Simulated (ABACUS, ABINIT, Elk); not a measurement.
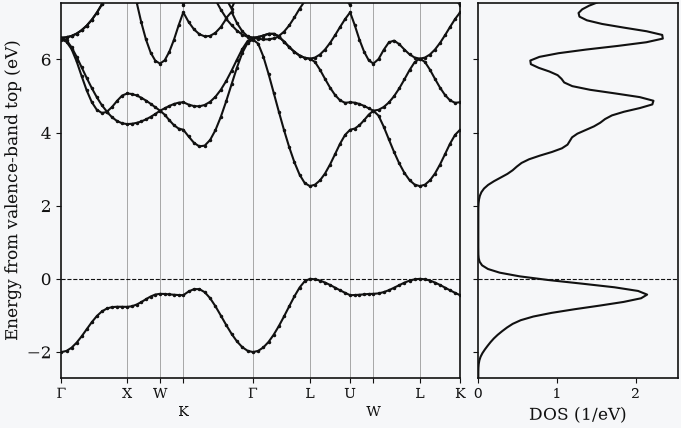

Band structure and density of states. Energies are counted from the top of the valence band. The path runs straight from each named point to the next. The DOS curve is built from the levels of the k mesh with Gaussians 0.55 eV wide, which also blur the band edges; ripples of that width can come from the mesh.

Which of these calculations gave it?
A. rocksalt RbH, space group Fm-3m (No. 225), 2 atoms in the primitive cell (cubic a = 6.037 Å); LDA
B. GeS, space group Pnma, 8 atoms in the cell (a = 10.48 Å, b = 3.65 Å, c = 4.30 Å, α = 90.00°, β = 90.00°, γ = 90.00°); PBEsol
C. rocksalt RbBr, space group Fm-3m, 2 atoms in the primitive cell (cubic a = 6.854 Å); r2SCAN

A. The bands leave a gap. The gap along this path is 2.54 eV and direct: both edges lie at L. The top valence level at L is a single band, not degenerate (spin aside). The top valence band spans 2.0 eV and the lowest conduction band 4.0 eV. A face-centred cubic lattice: the path Γ–X–W–K–Γ–L–U–W–L–K runs through the special points of its Brillouin zone.

Elk 11.2.3 (patched build); LDA, all-electron APW+lo, no spin polarisation, no spin-orbit coupling, 8×8×8 k mesh, Fermi-Dirac smearing of 0.05 eV.

LDA, GGA and most meta-GGA functionals understate gaps.

Cost: PBEsol band structure in ABINIT (8 atoms), 25 min on one thread. The hosts were shared with other jobs, which can slow a run.
